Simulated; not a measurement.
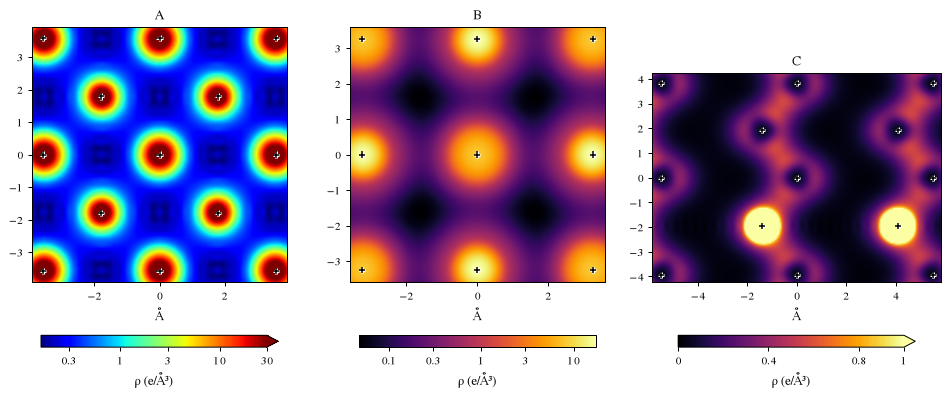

The valence electron density of 3 systems, each on a plane through atoms (crosses mark nuclei in the plane).

The calculation used DFT PBE, scalar-relativistic, plane waves, PAW.

System 1: BiTe, the (100) plane of the conventional cell. Space group Fm-3m; computed without spin polarisation.

```cif
data_structure
_symmetry_space_group_name_H-M 'P 1'
_symmetry_Int_Tables_number 1
_cell_length_a 6.5024
_cell_length_b 6.5024
_cell_length_c 6.5024
_cell_angle_alpha 90.000
_cell_angle_beta 90.000
_cell_angle_gamma 90.000
_cell_volume 274.93
loop_
_atom_site_label
_atom_site_type_symbol
_atom_site_fract_x
_atom_site_fract_y
_atom_site_fract_z
_atom_site_occupancy
Bi1 Bi 0.00000 0.00000 0.00000 1
Bi2 Bi 0.50000 0.50000 0.00000 1
Bi3 Bi 0.50000 0.00000 0.50000 1
Bi4 Bi 0.00000 0.50000 0.50000 1
Te1 Te 0.50000 0.00000 0.00000 1
Te2 Te 0.00000 0.50000 0.00000 1
Te3 Te 0.00000 0.00000 0.50000 1
Te4 Te 0.50000 0.50000 0.50000 1
```

System 2: Ni3Ge, the (001) plane of the conventional cell. Space group Pm-3m; a cell that goes back to a database of computed crystals (as listed there, or changed since), not necessarily the ambient phase; computed without spin polarisation.

```
CELL_PARAMETERS angstrom
3.57792 0.00000 0.00000
0.00000 3.57792 0.00000
0.00000 0.00000 3.57792
ATOMIC_POSITIONS crystal
Ni 0.50000 0.00000 0.50000
Ni 0.00000 0.50000 0.50000
Ni 0.50000 0.50000 0.00000
Ge 0.00000 0.00000 0.00000
```

System 3: Si7Ge, the (11̄0) plane of the conventional cell. Space group P-43m; a cell that goes back to a database of computed crystals (as listed there, or changed since), not necessarily the ambient phase.

```
CELL_PARAMETERS angstrom
5.50071 0.00000 0.00000
0.00000 5.50071 0.00000
0.00000 0.00000 5.50071
ATOMIC_POSITIONS crystal
Si 0.25290 0.25290 0.25290
Si 0.00000 0.50000 0.50000
Si 0.50000 0.50000 0.00000
Si 0.50000 0.00000 0.50000
Si 0.74710 0.25290 0.74710
Si 0.74710 0.74710 0.25290
Si 0.25290 0.74710 0.74710
Ge 0.00000 0.00000 0.00000
```

Question: Which map belongs to which system?

Answer: Panel A is system 2, Ni3Ge: the plane holds Ni and Ge. Ni–Ge (2.53 Å): ρ at the midpoint is about 0.34 e/Å³. Panel B is system 1, BiTe: the plane holds Bi and Te. Bi–Te (3.25 Å): ρ is about 0.21 e/Å³ halfway. Panel C is system 3, Si7Ge: the plane holds Si and Ge. Si–Si (2.37 Å): ρ at the midpoint is about 0.56 e/Å³.

Cost: 3 timed runs behind this (PBE cell relaxation; inputs of 2 to 8 atoms) took 4.2 to 36 s of wall time each, on 1 to 2 threads of various AMD EPYC, Arm Neoverse and Intel Xeon processors. Launch command of the longest: `dft run input.yaml --threads 1 --pin off --max-ram 2560MiB --backend cpu --events-out ev --progress --plain --runs-dir out`. The hosts were shared, and the program was a development build.
